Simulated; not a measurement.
System: Mg.

The calculation's input:

```
crystal:
  lattice:
    - [-1.5651841234, 2.2828671358, 1.6232807523]
    - [1.5651841234, -2.2828671358, 1.6232807523]
    - [1.5651841234, 2.2828671358, -1.6232807523]
  atoms:
    - { symbol: Mg, position: [0.6416560847, 0.6416560847, 0.0] }
basis:
  ecutwfc: 420
kpoints:
  mp_grid: { grid: [16, 16, 16] }
hamiltonian:
  xc: pbe
scf:
  occupations: { method: gaussian, width: 0.1 }
output:
  forces: true
  stress: true
  eigenvalues: true
  write_density: true
  write_potential: true
  elf: true
  volumetric_format: npy
relax:
  adjacent_minimum: "off"
  f_tol: 0.025
  max_steps: 70
  cell: { stress_tol: 0.12 }
```

Command:

```sh
dft run input.yaml --threads 2 --pin off --max-ram 5120MiB --backend cpu --events-out ev --progress --plain --runs-dir out
```

Below, planes, directions and counts refer to the conventional cell (a = 3.18 Å, b = 3.18 Å, c = 4.56 Å, α = 90.00°, β = 90.00°, γ = 90.00°).

The fields are those of the relaxed geometry.

Space group I4/mmm; a cell that goes back to a database of computed crystals (as listed there, or changed since), not necessarily the ambient phase.

Method: DFT PBE, scalar-relativistic, plane waves, PAW.

### Predict the valence pseudo-density and electron localisation function between the atoms.

Mg–Mg (3.18 Å): ρ at the midpoint is about 0.1 e/Å³; the ELF reaches about 0.55 near the midpoint.

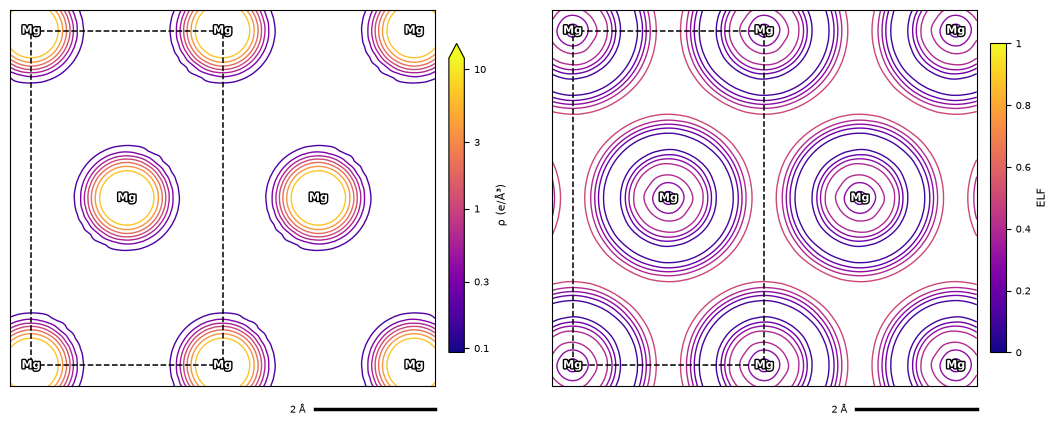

Computed valence pseudo-density and electron localisation function on the (101̄) plane of the conventional cell, in this order. 

Core electrons are frozen (PAW), and the valence fields are smoothed inside the atomic spheres.

Timing: the PBE cell relaxation behind this took 21 s of wall time on 2 threads of Arm Neoverse V1, with a peak memory of 0.43 GiB. The host was shared with other jobs. The program was a development build.
